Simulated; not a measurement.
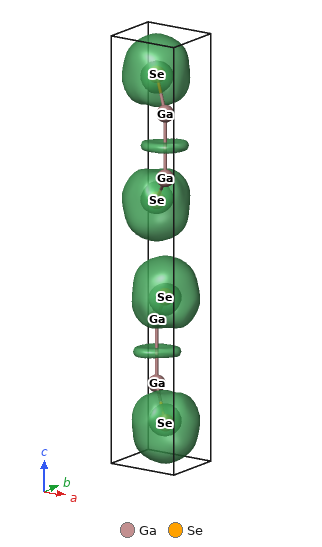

Figure. GaSe. Isosurface of the electron localisation function at 0.65 (green), seen slightly off an axis. Only the valence region is drawn (cores and ρ < 0.01 e/Å³ removed). Sticks mark near contacts.

Space group P6₃/mmc; started from the measured structure prototype, which need not be the ambient phase; PAW files of the earlier set (soft_1).

These are results of DFT, r2SCAN, plane waves, PAW, not measurements.

Core electrons are frozen (PAW), and the valence fields are smoothed inside the atomic spheres.

The calculation's input:

```
crystal:
  lattice:
    - [3.7535241568, 0.0, 0.0]
    - [-1.8767620784, 3.2506472735, 0.0]
    - [0.0, 0.0, 16.1143200315]
  atoms:
    - { symbol: Ga, position: [0.3333333333, 0.6666666667, 0.1745345898] }
    - { symbol: Ga, position: [0.6666666667, 0.3333333333, 0.6745345898] }
    - { symbol: Ga, position: [0.3333333333, 0.6666666667, 0.3254654102] }
    - { symbol: Ga, position: [0.6666666667, 0.3333333333, 0.8254654102] }
    - { symbol: Se, position: [0.3333333333, 0.6666666667, 0.6026658878] }
    - { symbol: Se, position: [0.6666666667, 0.3333333333, 0.1026658878] }
    - { symbol: Se, position: [0.3333333333, 0.6666666667, 0.8973341122] }
    - { symbol: Se, position: [0.6666666667, 0.3333333333, 0.3973341122] }
kpoints:
  mp_grid: { grid: [12, 12, 2] }
  band_path:
    path:
      - [0.0, 0.0, 0.0]
      - [0.5, 0.0, 0.0]
      - [0.3333333333, 0.3333333333, 0.0]
      - [0.0, 0.0, 0.5]
      - [0.5, 0.0, 0.5]
      - [0.3333333333, 0.3333333333, 0.5]
    npoints: 1
hamiltonian:
  xc: r2scan
  pseudopotentials: { paw: { folder: soft_1 } }
scf:
  occupations: { method: fixed }
  n_extra_bands: 6
output:
  forces: true
  stress: true
  eigenvalues: true
  write_density: true
  write_potential: true
  elf: true
  volumetric_format: npy
```

Launched as:

```sh
dft run input.yaml --threads 4 --pin off --max-ram 7372MiB --backend cpu --events-out ev --progress --plain --runs-dir out
```

Below, planes, directions and counts refer to the conventional cell (a = 3.75 Å, b = 3.75 Å, c = 16.11 Å, α = 90.00°, β = 90.00°, γ = 120.00°).

Q: What do the ELF domains correspond to?

A: The ELF exceeds this value in two regions between bonded Ga–Ga atoms (shared pairs) and four regions on Se in which the atom's valence shell and bonds are merged, counted in one cell of 8 atoms. Any copies at cell faces, edges or corners count once.

Values along some short contacts:
Ga–Ga (2.43 Å): the ELF peaks at about 0.75 between the atoms. Ga–Se (2.46 Å): the ELF is about 0.70 at the midpoint.

Cost: the r2SCAN single point behind this (8 atoms in its input) took 8.2 s (wall time) on 4 threads of AMD EPYC 9R45 (Zen 5), with a peak memory of 1.4 GiB. The host was shared, so the time is rough. The program was a development build.
